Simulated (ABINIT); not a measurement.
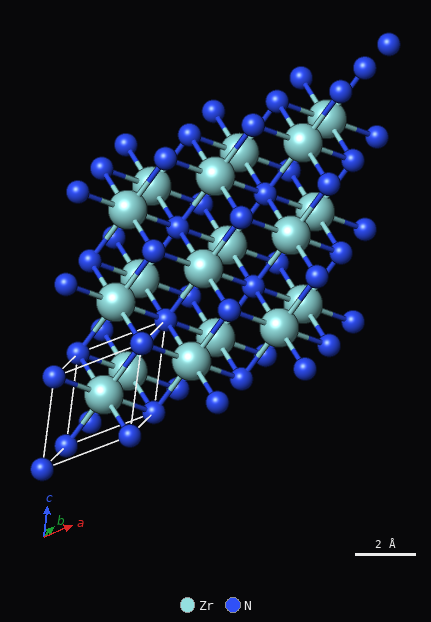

The structure as given in the input (ball-and-stick view of the reduced cell, repeated 3 × 2 × 3, seen slightly off an axis). An atom can appear more than once, as a periodic image. Near neighbours in the periodic cell (some may lie outside the picture): Zr has 6 N at 2.30 Å; N has 6 Zr at 2.30 Å.

Run report: ZrN, single-point calculation

The run: single-point calculation of ZrN (Immm, 2 atoms in the cell). Method and program: Kohn-Sham DFT of a periodic cell, PBE, JTH PAW PBE v2.0, no spin polarisation (ABINIT 10.8.3).

The structure derives from an entry of the Crystallography Open Database. The geometry was changed: shear strain of -1 %.

Input file
```
pp_dirpath "./"
pseudos "Zr.GGA_PBE-JTH.xml, N.GGA_PBE-JTH.xml"

acell 3.2527115227 3.2527115227 3.2364277375 Angstrom
rprim
    -0.0035355118     0.7071023618     0.7071023618
     0.7071023618    -0.0035355118     0.7071023618
     0.7071067812     0.7071067812     0.0000000000
ntypat 2
znucl 40 7
natom 2
typat 1 2
xcart
     4.3246382362     4.3246382362     4.3463700866
     0.0000000000     0.0000000000     0.0000000000
chkprim 0
chksymtnons 0
tolsym 1.0e-6

ecut 26.0
pawecutdg 48.0
pawxcdev 0

kptopt 1
ngkpt 10 10 10
nshiftk 1
shiftk 0.0 0.0 0.0

ixc 11

nband 13
occopt 3
tsmear 0.00183747

nstep 100
tolvrs 1.0e-9

iomode 3
prtwf 0
prtden 0
prteig 0
prtebands 0
```

Machine: 1 thread of Arm Neoverse V1, 24 GiB of memory available, shared host.

Launched with:
```bash
abinit run.abi > log 2>&1
```

What the program printed
```
.Version 10.8.3 of ABINIT
 Symmetries : space group Im m m (# 71); Bravais oI (body-center ortho.)
================================================================================
 Values of the parameters that define the memory need of the present run
     intxc =       0    ionmov =       0      iscf =      17    lmnmax =      18
     lnmax =       6     mgfft =      30  mpssoang =       3    mqgrid =    3001
     natom =       2  nloc_mem =       2    nspden =       1   nspinor =       1
    nsppol =       1      nsym =       8    n1xccc =       1    ntypat =       2
    occopt =       3   xclevel =       2
       mpw =        1050          nfft =       27000          nkpt =         171
 PAW method is used; the additional fine FFT grid is defined by:
   mgfftf=        40    nfftf =     64000
================================================================================
================================================================================

--------------------------------------------------------------------------------
------------- Echo of variables that govern the present computation ------------
--------------------------------------------------------------------------------
 -outvars: echo values of preprocessed input variables --------
            acell      6.1467339445E+00  6.1467339445E+00  6.1159620502E+00 Bohr
              amu      9.12240000E+01  1.40067400E+01
          chkprim           0
      chksymtnons           0
             ecut      2.60000000E+01 Hartree
                       outvar_i_n : Printing only first  50 k-points.
              ixc          11
                       outvar_i_n : Printing only first  50 k-points.
         kptrlatt       10    0    0      0   10    0      0    0   10
          kptrlen      6.11596205E+01
            natom           2
            nband          13
            ngfft          30      30      30
          ngfftdg          40      40      40
             nkpt         171
            nstep         100
             nsym           8
           ntypat           2
                       prtocc : prtvol=0, do not print more k-points.
           occopt           3
        pawecutdg      4.80000000E+01 Hartree
         pawxcdev           0
           prtden           0
        prtebands           0
           prteig           0
            prtwf           0
            rprim     -3.5355118000E-03  7.0710236180E-01  7.0710236180E-01
                       7.0710236180E-01 -3.5355118000E-03  7.0710236180E-01
                       7.0710678120E-01  7.0710678120E-01  0.0000000000E+00
          spgroup          71
           tolsym      1.00000000E-06
           tolvrs      1.00000000E-09
           tsmear      1.83747000E-03 Hartree
            typat      1  2
           useylm           1
                       outvars : Printing only first  50 k-points.
           xangst      2.2884999984E+00  2.2884999984E+00  2.2999999984E+00
                      -1.5731428437E-09 -1.5731428437E-09 -1.5363721406E-09
            xcart      4.3246382362E+00  4.3246382362E+00  4.3463700866E+00
                      -2.9728091315E-09 -2.9728091315E-09 -2.9033225732E-09
             xred      4.9999999967E-01  4.9999999967E-01  4.9999999965E-01
                      -3.3399394361E-10 -3.3399394361E-10 -3.5341826687E-10
            znucl       40.00000    7.00000

================================================================================

 chkinp: Checking input parameters for consistency.

================================================================================
== DATASET  1 ==================================================================

--- !DatasetInfo
iteration_state: {dtset: 1, }
dimensions: {natom: 2, nkpt: 171, mband: 13, nsppol: 1, nspinor: 1, nspden: 1, mpw: 1050, }
cutoff_energies: {ecut:  26.0, pawecutdg:  48.0, }
electrons: {nelect:   1.70000000E+01, charge:   0.00000000E+00, occopt:   3.00000000E+00, tsmear:   1.83747000E-03, }
meta: {optdriver: 0, ionmov: 0, optcell: 0, iscf: 17, paral_kgb: 0, }
...

 Exchange-correlation functional for the present dataset will be:
  GGA: Perdew-Burke-Ernzerhof functional - ixc=11
  J.P.Perdew, K.Burke, M.Ernzerhof, PRL 77, 3865 (1996)

 Real(R)+Recip(G) space primitive vectors, cartesian coordinates (Bohr,Bohr^-1):
 R(1)= -0.0217319  4.3463701  4.3463701  G(1)= -0.1144662  0.1144662  0.1150385
 R(2)=  4.3463701 -0.0217319  4.3463701  G(2)=  0.1144662 -0.1144662  0.1150385
 R(3)=  4.3246382  4.3246382  0.0000000  G(3)=  0.1156166  0.1156166 -0.1150385
 Unit cell volume ucvol=  1.6420987E+02 bohr^3
 Angles (23,13,12)=  6.01654667E+01  6.01654667E+01  6.03306577E+01 degrees

 Coarse grid specifications (used for wave-functions):

 getcut: wavevector=  0.0000  0.0000  0.0000  ngfft=  30  30  30
         ecut(hartree)=     26.000   => boxcut(ratio)=   2.12801

 Fine grid specifications (used for densities):

 getcut: wavevector=  0.0000  0.0000  0.0000  ngfft=  40  40  40
         ecut(hartree)=     48.000   => boxcut(ratio)=   2.08661

--- Pseudopotential description ------------------------------------------------
- pspini: atom type   1  psp file is ./Zr.GGA_PBE-JTH.xml
 Pseudopotential format is: paw10
 basis_size (lnmax)=  6 (lmn_size= 18), orbitals=   0   0   1   1   2   2
 Spheres core radius: rc_sph= 2.22030268
 Shapefunction is BESSEL type: shapef(r,l)=aa(1,l)*jl(q(1,l)*r)+aa(2,l)*jl(q(2,l)*r)
 Radius for shape functions =  2.22030268
 Compensation charge density is not taken into account in XC energy/potential

- pspini: atom type   2  psp file is ./N.GGA_PBE-JTH.xml
 Pseudopotential format is: paw10
 basis_size (lnmax)=  4 (lmn_size=  8), orbitals=   0   0   1   1
 Spheres core radius: rc_sph= 1.20497474
 Shapefunction is SIN type: shapef(r)=[sin(pi*r/rshp)/(pi*r/rshp)]**2
 Radius for shape functions =  1.00243812
 Compensation charge density is not taken into account in XC energy/potential

   3.17775973E+02                                ecore*ucvol(ha*bohr**3)
--------------------------------------------------------------------------------

================================================================================

--- !BeginCycle
iteration_state: {dtset: 1, }
solver: {iscf: 17, nstep: 100, nline: 4, wfoptalg: 10, }
tolerances: {tolvrs: 1.00E-09, }
...

     iter   Etot(hartree)      deltaE(h)  residm     nres2
 ETOT  1  -57.661034234472    -5.766E+01 4.686E-01 4.516E+01
 ETOT  2  -57.699367122389    -3.833E-02 1.896E-01 2.679E+01
 ETOT  3  -57.667883744779     3.148E-02 2.410E-02 1.045E+00
 ETOT  4  -57.668849375318    -9.656E-04 8.833E-03 1.983E-01
 ETOT  5  -57.668402357735     4.470E-04 2.849E-03 6.645E-03
 ETOT  6  -57.668415081645    -1.272E-05 1.596E-03 8.460E-04
 ETOT  7  -57.668414941854     1.398E-07 3.518E-04 2.589E-05
 ETOT  8  -57.668414929277     1.258E-08 1.878E-04 2.024E-06
 ETOT  9  -57.668414927554     1.723E-09 1.022E-04 1.662E-07
 ETOT 10  -57.668414927438     1.161E-10 1.205E-04 3.147E-08
 ETOT 11  -57.668414927404     3.380E-11 1.075E-04 2.672E-09
 ETOT 12  -57.668414927403     9.521E-13 1.168E-04 1.611E-10

 At SCF step   12       nres2   =  1.61E-10 < tolvrs=  1.00E-09 =>converged.

 Cartesian components of stress tensor (hartree/bohr^3)
  sigma(1 1)=  3.73288650E-05  sigma(3 2)=  1.67216313E-13
  sigma(2 2)=  3.73288650E-05  sigma(3 1)=  1.67217066E-13
  sigma(3 3)=  3.69942291E-05  sigma(2 1)= -3.92624586E-05

--- !ResultsGS
iteration_state: {dtset: 1, }
comment   : Summary of ground state results
lattice_vectors:
- [ -0.0217319,   4.3463701,   4.3463701, ]
- [  4.3463701,  -0.0217319,   4.3463701, ]
- [  4.3246382,   4.3246382,   0.0000000, ]
lattice_lengths: [   6.14673,    6.14673,    6.11596, ]
lattice_angles: [ 60.165,  60.165,  60.331, ] # degrees, (23, 13, 12)
lattice_volume:   1.6420987E+02
convergence: {deltae:  9.521E-13, res2:  1.611E-10, residm:  1.168E-04, diffor: null, }
etotal    :  -5.76684149E+01
entropy   :   0.00000000E+00
fermie    :   5.25166547E-01
cartesian_stress_tensor: # hartree/bohr^3
- [  3.73288650E-05,  -3.92624586E-05,   1.67217066E-13, ]
- [ -3.92624586E-05,   3.73288650E-05,   1.67216313E-13, ]
- [  1.67217066E-13,   1.67216313E-13,   3.69942291E-05, ]
pressure_GPa:  -1.0950E+00
xred      :
- [  5.0000E-01,   5.0000E-01,   5.0000E-01, Zr]
- [ -3.3399E-10,  -3.3399E-10,  -3.5342E-10,  N]
cartesian_forces: # hartree/bohr
- [ -0.00000000E+00,  -0.00000000E+00,  -0.00000000E+00, ]
- [ -0.00000000E+00,  -0.00000000E+00,  -0.00000000E+00, ]
force_length_stats: {min:   0.00000000E+00, max:   0.00000000E+00, mean:   0.00000000E+00, }
...

 Integrated electronic density in atomic spheres:
 ------------------------------------------------
 Atom  Sphere_radius  Integrated_density
    1        2.22030          9.07142523
    2        1.20497          2.56475249

================================================================================

 ----iterations are completed or convergence reached----

 Mean square residual over all n,k,spin=   26.227E-08; max=  11.678E-05
 reduced coordinates (array xred) for    2 atoms
       0.499999999666      0.499999999666      0.499999999647
      -0.000000000334     -0.000000000334     -0.000000000353
 rms dE/dt=  0.0000E+00; max dE/dt=  0.0000E+00; dE/dt below (all hartree)
    1       0.000000000000      0.000000000000      0.000000000000
    2       0.000000000000      0.000000000000      0.000000000000

 cartesian coordinates (angstrom) at end:
    1      2.28849999844424     2.28849999844424     2.29999999841887
    2     -0.00000000157314    -0.00000000157314    -0.00000000153637

 cartesian forces (hartree/bohr) at end:
    1     -0.00000000000000    -0.00000000000000    -0.00000000000000
    2     -0.00000000000000    -0.00000000000000    -0.00000000000000
 frms,max,avg= 0.0000000E+00 0.0000000E+00   0.000E+00  0.000E+00  0.000E+00 h/b

 cartesian forces (eV/Angstrom) at end:
    1     -0.00000000000000    -0.00000000000000    -0.00000000000000
    2     -0.00000000000000    -0.00000000000000    -0.00000000000000
 frms,max,avg= 0.0000000E+00 0.0000000E+00   0.000E+00  0.000E+00  0.000E+00 e/A
 length scales=  6.146733944487  6.146733944487  6.115962050166 bohr
              =  3.252711522700  3.252711522700  3.236427737500 angstroms
 Fermi (or HOMO) energy (hartree) =   0.52517   Average Vxc (hartree)=  -0.45994
 Eigenvalues (hartree) for nkpt= 171  k points:
 kpt#   1, nband= 13, wtk=  0.00100, kpt=  0.0000  0.0000  0.0000 (reduced coord)
  -1.29964   -0.47786   -0.47765   -0.47739   -0.07313    0.42559    0.42645    0.42739
   0.50693    0.50930    0.51190    0.58117    0.58117
      occupation numbers for kpt#   1
   2.00000    2.00000    2.00000    2.00000    2.00000    2.00000    2.00000    2.00000
   1.99990    1.99965    1.99854    0.00000    0.00000
 prteigrs : prtvol=0 or 1, do not print more k-points.

--- !EnergyTerms
iteration_state     : {dtset: 1, }
comment             : Components of total free energy in Hartree
kinetic             :  1.81122540636214E+01
hartree             :  7.33634315776185E+00
xc                  : -9.53651981170980E+00
Ewald energy        : -5.20905259388538E+01
psp_core            :  1.93518196951045E+00
local_psp           : -3.55918012778025E+01
PAW spherical_terms :  1.21668877051912E+01
internal            : -5.76681801322812E+01
'-kT*entropy'       : -2.33157609073991E-04
total_energy        : -5.76684132898903E+01
total_energy_eV     : -1.56923746822407E+03
...

--- !EnergyTermsDC
iteration_state     : {dtset: 1, }
comment             : '"Double-counting" decomposition of free energy'
band_energy         : -3.09617367719133E+00
Ewald energy        : -5.20905259388538E+01
psp_core            :  1.93518196951045E+00
xc_dc               : -5.92100585343705E+00
PAW spherical_terms :  1.50434173017780E+00
internal            : -5.76681817697940E+01
'-kT*entropy'       : -2.33157609073991E-04
total_energy_dc     : -5.76684149274030E+01
total_energy_dc_eV  : -1.56923751278306E+03
...

--- !EnergyTermsWithPAWCore
iteration_state     : {dtset: 1, }
comment             : 'Components of total free energy, including PAW core contributions'
Total energy        : -3.65368804197395E+03
Total energy DC     : -3.65368804361147E+03
Total energy (eV)   : -9.94219165324753E+04
Total energy DC (eV): -9.94219165770343E+04
...

 Cartesian components of stress tensor (hartree/bohr^3)
  sigma(1 1)=  3.73288650E-05  sigma(3 2)=  1.67216313E-13
  sigma(2 2)=  3.73288650E-05  sigma(3 1)=  1.67217066E-13
  sigma(3 3)=  3.69942291E-05  sigma(2 1)= -3.92624586E-05

-Cartesian components of stress tensor (GPa)         [Pressure= -1.0950E+00 GPa]
- sigma(1 1)=  1.09825313E+00  sigma(3 2)=  4.91967377E-09
- sigma(2 2)=  1.09825313E+00  sigma(3 1)=  4.91969592E-09
- sigma(3 3)=  1.08840780E+00  sigma(2 1)= -1.15514141E+00

== END DATASET(S) ==============================================================
================================================================================

 -outvars: echo values of variables after computation  --------
            acell      6.1467339445E+00  6.1467339445E+00  6.1159620502E+00 Bohr
           etotal     -5.7668414927E+01
            fcart     -0.0000000000E+00 -0.0000000000E+00 -0.0000000000E+00
                      -0.0000000000E+00 -0.0000000000E+00 -0.0000000000E+00
            rprim     -3.5355118000E-03  7.0710236180E-01  7.0710236180E-01
                       7.0710236180E-01 -3.5355118000E-03  7.0710236180E-01
                       7.0710678120E-01  7.0710678120E-01  0.0000000000E+00
           strten      3.7328865019E-05  3.7328865019E-05  3.6994229069E-05
                       1.6721631273E-13  1.6721706551E-13 -3.9262458558E-05
           xangst      2.2884999984E+00  2.2884999984E+00  2.2999999984E+00
                      -1.5731428437E-09 -1.5731428437E-09 -1.5363721406E-09
             xred      4.9999999967E-01  4.9999999967E-01  4.9999999965E-01
                      -3.3399394361E-10 -3.3399394361E-10 -3.5341826687E-10
 Calculation completed.
```

Results in brief

- outcome: converged
- space group (tolerance 0.01 Å): Immm (71)
- electrons treated: 17
- free energy: −1569.2375 eV
- Fermi energy: 14.291 eV
- gap on the k-point mesh: none (metallic)
- pressure: −1.09 GPa
- largest force (length of the vector): under 0.001 eV/Å
- wall time: 81 s
- peak memory: 0.17 GiB

The cell holds an odd number of electrons but the run has no spin polarisation, so a band is left half filled.
